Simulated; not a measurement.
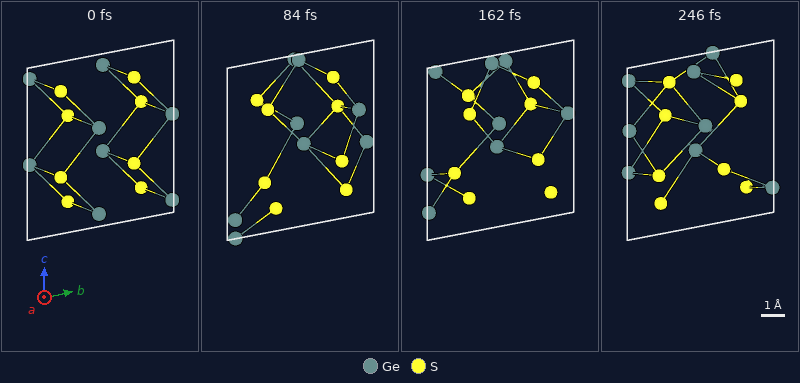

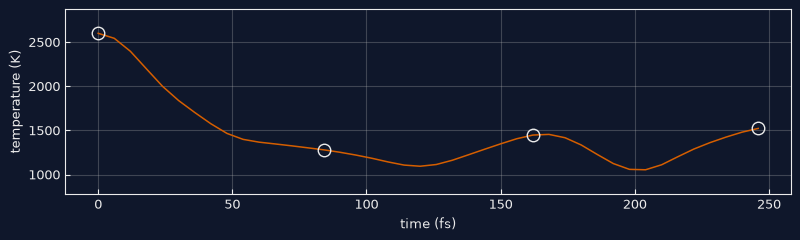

First-principles dynamics of a 16-atom cell of GeS (set up in Cmcm), 246 fs long. Frames and the history of the run. Style: ball-and-stick. Shown: the simulation cell, along the a axis. Atoms that leave the cell re-enter on the other side. Bonds to atoms that aren't drawn are left out.

Level of theory: DFT PBE+D3(BJ), scalar-relativistic, plane waves, PAW. Set-up: plane-wave cutoff 420 eV; k-point mesh 2 × 2 × 2; Fermi-Dirac smearing 0.224 eV; volume 1.1 times that of the reference crystal; constant energy (NVE); velocities drawn for 2600 K; time step 6 fs.

What do the frames and curves show?

Answer. The mean temperature in the second half is 1288 K (standard deviation 143 K). The potential energy in the second half lies on average 160 meV per atom above the first frame. The mean pressure there is 0.8 GPa. In the second half of the run the atoms are, in the root-mean-square, this far from where they began (common drift taken out): Ge 0.77 Å, S 0.46 Å. Against the typical shortest distance between atoms in the first frame, about 2.4 Å these are large excursions, but over 246 fs one can't yet tell strong vibration from the start of diffusion. The time step of 6 fs is long for the fastest vibrations here (lightest element sulfur).

Time and hardware: the PBE+D3(BJ) dynamics run behind this (16 atoms in its input) needed 2.9 min on 4 threads of Arm Neoverse V1. Launch command: `dft run input.yaml --threads 4 --pin off --max-ram 5120MiB --backend cpu --events-out ev --progress --plain --runs-dir out`. The host was shared, and the program was a development build.
